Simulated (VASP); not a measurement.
**Energy of CaCuO2 along an even scaling of the cell**

System: CaCuO2 (4 atoms in the cell).
Method: Kohn-Sham DFT of a periodic cell, PBE, VASP PAW PBE potentials, recommended, no spin polarisation (VASP 6.6.1).

The 7 runs differ only in the geometry, by an even scaling of the cell at fixed fractional positions. The structure derives from an entry of the Crystallography Open Database.

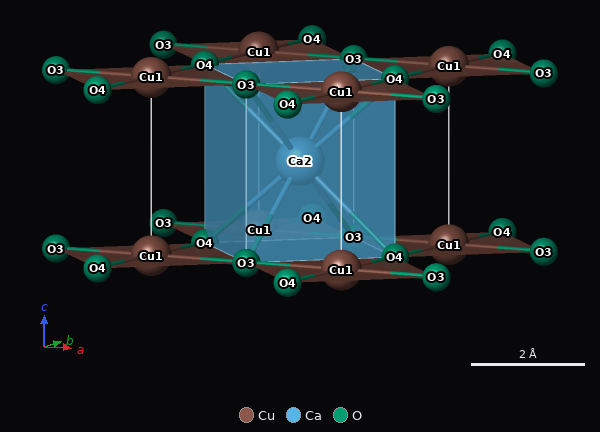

Figure 1. The structure of run 4 (polyhedral view of the cell of the calculation, seen at an oblique angle; polyhedra are completed across the faces of the cell; atoms are numbered from 1 in the order of the input).

**INCAR of run 4**
```
SYSTEM = CaCuO2
PREC = Accurate
ENCUT = 520
EDIFF = 1E-7
ISMEAR = -1
SIGMA = 0.05
LREAL = .FALSE.
LASPH = .TRUE.
NELM = 100
ALGO = Normal
ISIF = 2
LWAVE = .FALSE.
LCHARG = .FALSE.
GGA = PE
NBANDS = 24
```

**KPOINTS of run 4**
```
Automatic mesh
0
G
  7 7 8
  0 0 0
```

**POSCAR of run 4**
```
CaCuO2
1.0
    3.8970000000      0.0000000000      0.0000000000
    0.0000000000      3.8970000000      0.0000000000
    0.0000000000      0.0000000000      3.2110000000
Cu Ca O
1 1 2
Direct
    0.0000000000      0.0000000000      0.0000000000
    0.5000000000      0.5000000000      0.5000000000
    0.5000000000      0.0000000000      0.0000000000
    0.0000000000      0.5000000000      0.0000000000
```

Command:
```bash
cat potpaw_PBE.64/Cu/POTCAR potpaw_PBE.64/Ca_sv/POTCAR potpaw_PBE.64/O/POTCAR > POTCAR
mpirun -np 1 vasp_std > vasp.out
```

Run 5 has the same physical settings and fractional positions; its lattice vectors (Å) are:
```
   3.922809    0.000000    0.000000
   0.000000    3.922809    0.000000
   0.000000    0.000000    3.232266
```

**Results, with one run withheld**

| run | volume per atom (Å³) | free energy per atom, from the lowest run given (meV) | pressure (GPa) |
| --- | --- | --- | --- |
| 1 | 11.460 | 14.47 | 7.57 |
| 2 | 11.703 | 5.12 | 4.32 |
| 3 | 11.947 | 0.46 | 1.41 |
| 4 | 12.191 | 0.00 | −1.19 |
| 5 | 12.435 | ? | ? |
| 6 | 12.679 | 9.94 | −5.59 |
| 7 | 12.923 | 19.59 | −7.45 |

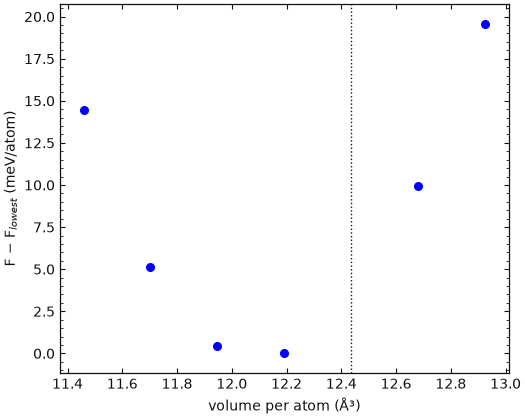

Figure 2. Free energy per atom of the runs given; the dotted line marks run 5.

What should run 5 give?

A cubic polynomial in V^(−2/3) (the Birch–Murnaghan form), fitted to the 6 runs given, misses them by at most 0.01 meV per atom. With x = V^(−2/3) − 0.18940 Å⁻², it reads F = −0.25278 − 224.06 x + 3.0056e+05 x² + 5.1246e+05 x³ (meV per atom). At run 5 it gives 3.29 meV per atom, and the run itself gives 3.30. The slope of the fit gives a pressure −dF/dV of −3.31 GPa there, and the run prints −3.51 GPa. The two needn't agree exactly: the fit is approximate, and the printed stress carries an error of its own. The fit has its minimum at 12.096 Å³ per atom, where V d²F/dV² gives 128 GPa. Cell shape and fractional positions are held, so this is the stiffness under even scaling; the relaxed bulk modulus wasn't computed.

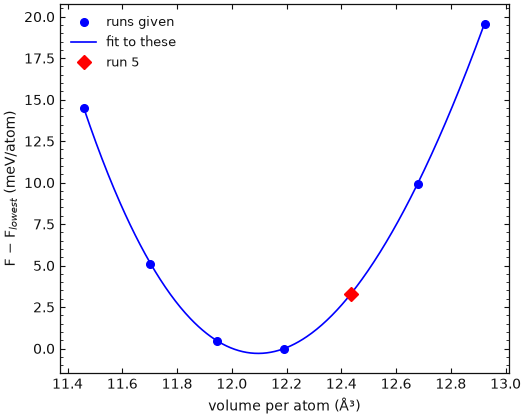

Figure 3. The fit and the withheld run.

**OSZICAR and lines of OUTCAR (run 5)**
```
N       E                     dE             d eps       ncg     rms          rms(c)
DAV:   1     0.306942863875E+03    0.30694E+03   -0.16361E+04  2488   0.169E+03
DAV:   2     0.275686959238E+01   -0.30419E+03   -0.28251E+03  2600   0.410E+02
DAV:   3    -0.276810925402E+02   -0.30438E+02   -0.29262E+02  3520   0.127E+02
DAV:   4    -0.292245256970E+02   -0.15434E+01   -0.15360E+01  3536   0.239E+01
DAV:   5    -0.292821114309E+02   -0.57586E-01   -0.57559E-01  3328   0.416E+00    0.187E+01
DAV:   6    -0.282584307463E+02    0.10237E+01   -0.64031E+01  3192   0.147E+02    0.155E+01
DAV:   7    -0.226608509702E+02    0.55976E+01   -0.17064E+01  2960   0.898E+01    0.353E+00
DAV:   8    -0.226862377745E+02   -0.25387E-01   -0.19630E+00  3712   0.167E+01    0.170E+00
DAV:   9    -0.226550899049E+02    0.31148E-01   -0.12373E-01  4016   0.129E+01    0.670E-01
DAV:  10    -0.226509621187E+02    0.41278E-02   -0.24887E-02  3560   0.398E+00    0.201E-01
DAV:  11    -0.226516922260E+02   -0.73011E-03   -0.67225E-03  3568   0.881E-01    0.106E-01
DAV:  12    -0.226515988360E+02    0.93390E-04   -0.22665E-04  3472   0.174E-01    0.824E-02
DAV:  13    -0.226515483941E+02    0.50442E-04   -0.59062E-04  3216   0.190E-01    0.930E-03
DAV:  14    -0.226515530630E+02   -0.46689E-05   -0.29609E-05  3400   0.791E-02    0.664E-03
DAV:  15    -0.226515526006E+02    0.46244E-06   -0.26336E-06  3824   0.491E-02    0.281E-03
DAV:  16    -0.226515525523E+02    0.48329E-07   -0.75209E-07  3232   0.207E-02
   1 F= -.22651553E+02 E0= -.22644469E+02  d E =-.141674E-01
[... from OUTCAR:]
  free energy    TOTEN  =       -22.65155255 eV
  energy without entropy =      -22.63738515  energy(sigma->0) =      -22.64446885
 E-fermi :   3.9120     XC(G=0): -10.9240     alpha+bet :-12.2133
  free  energy   TOTEN  =       -22.6515525523 eV
  energy  without entropy=      -22.6373851539  energy(sigma->0) =      -22.64446885
```

Notes: The run has no spin polarisation, so a magnetic state may lie lower.

Wall-clock times with 4 atoms in the input: PBE single point, 32 s; PBE equation of state (6 runs), 30 to 34 s each. They ran on one MPI rank of AMD EPYC 9R45 (Zen 5). The times give a sense of scale, and aren't a controlled comparison. The hosts were shared, so the times are rough.
